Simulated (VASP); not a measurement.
CaF2 (space group Pmc2_1, No. 26): a cell listed in the Materials Project, as set up for an electronic-structure calculation.

```cif
data_structure
_symmetry_space_group_name_H-M 'Pmc2_1'
_symmetry_Int_Tables_number 26
_cell_length_a 3.5325
_cell_length_b 4.1674
_cell_length_c 5.9778
_cell_angle_alpha 90.000
_cell_angle_beta 90.000
_cell_angle_gamma 90.000
_cell_volume 88.00
loop_
_atom_site_label
_atom_site_type_symbol
_atom_site_symmetry_multiplicity
_atom_site_Wyckoff_symbol
_atom_site_fract_x
_atom_site_fract_y
_atom_site_fract_z
_atom_site_occupancy
Ca1 Ca 2 a 0.00000 0.85503 0.20191 1
F1 F 2 b 0.50000 0.91036 0.48008 1
F2 F 2 a 0.00000 0.36682 0.35101 1
```

Bonds are taken as Ca–F below 2.7 Å; no other contact counts. The graph is simplified in the usual way: terminal and isolated atoms are pruned, two-connected atoms become edges.

What net does this leave?

The result is a trinodal (3,4,7)-connected, three-periodic net: F(2a) is a 3-connected node; F(2b) is a 4-connected node; Ca is a 7-connected node, in the ratio 1:1:1. It is a single net, without interpenetration.

```csv
node,links,point symbol,coordination sequence
F(2a),3,4·6²,3 16 23 78 69 192 133 340 223 542
F(2b),4,4⁴·6²,4 18 24 80 68 190 132 338 220 536
Ca,7,4⁸·6¹¹·8²,7 12 47 46 137 100 265 178 443 276
```

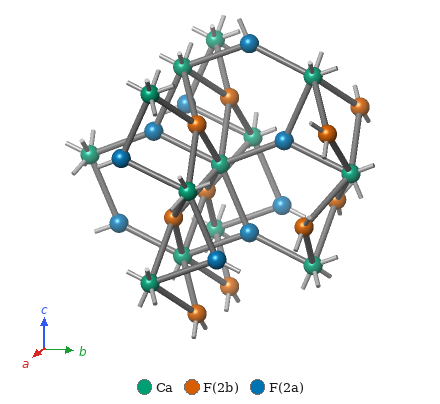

Nodes are coloured by topological kind. Edges to nodes outside the piece are drawn as stubs.

Time and hardware: the PBE single point behind this (6 atoms in its input) took 2.2 min of wall time on one MPI rank of AMD EPYC 9R45 (Zen 5). The command was `mpirun -np 1 vasp_std > vasp.out`. The host was shared with other jobs, which can slow a run.
